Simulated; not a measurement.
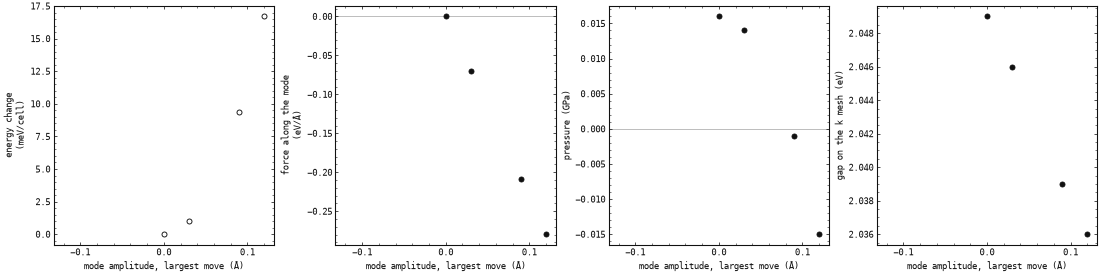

The picture above shows the energy change, force along the mode, pressure and gap on the k mesh against mode amplitude for ZnS, space group P6_3mc (No. 186).

Structure:
```
CELL_PARAMETERS angstrom
3.84672 0.00000 0.00000
-1.92336 3.33136 0.00000
0.00000 0.00000 12.59023
ATOMIC_POSITIONS crystal
Zn 0.00000 0.00000 0.00005
Zn 0.00000 0.00000 0.50005
Zn 0.33333 0.66667 0.25002
Zn 0.66667 0.33333 0.75002
S 0.00000 0.00000 0.18729
S 0.00000 0.00000 0.68729
S 0.33333 0.66667 0.43764
S 0.66667 0.33333 0.93764
```

Displacement pattern for amplitude 1 (x, y, z for each atom, in the order of the cell):
```csv
atom,x,y,z
Zn1,0.00,0.35,0.00
Zn2,0.00,-0.35,0.00
Zn3,0.00,1.00,0.00
Zn4,0.00,-1.00,0.00
S5,0.00,0.90,0.00
S6,0.00,-0.90,0.00
S7,0.00,-0.26,0.00
S8,0.00,0.26,0.00
```

How it was computed, with an electronic-structure code: a normal mode of the cell frozen into a crystal at growing amplitude, by plane-wave density functional theory with PAW datasets, free energies less that of the undisturbed cell, pressure positive in compression; scalar-relativistic. Level: PBE, no spin polarisation.

wave cutoff 420 eV; k mesh 12×12×2; occupations Gaussian; smearing width 0.05 eV; k shift (0, 0, 0) (mesh steps); start relaxed.

The points at mode amplitude −0.12 Å and −0.06 Å are left out of the plot. What values does the calculation give there?

```json
{"mode amplitude, largest move (Å)": "-0.12", "energy change (meV/cell)": "16.8", "force along the mode (eV/Å)": "0.2811", "pressure (GPa)": "-0.015", "gap on the k mesh (eV)": "2.031"}
{"mode amplitude, largest move (Å)": "-0.06", "energy change (meV/cell)": "4.2", "force along the mode (eV/Å)": "0.1398", "pressure (GPa)": "0.008", "gap on the k mesh (eV)": "2.041"}
```

Time and hardware: 6 of the runs behind this (PBE single point; inputs of 8 atoms) needed 15 to 73 s of wall time each (median 54 s), on 2 threads of Arm Neoverse V2 or Intel Xeon at 2.5 GHz (Skylake/Cascade Lake). Launch command: `dft run input.yaml --threads 2 --pin off --max-ram 5120MiB --backend cpu --events-out ev --progress --plain --runs-dir out`. The hosts were shared, and the program was a development build.
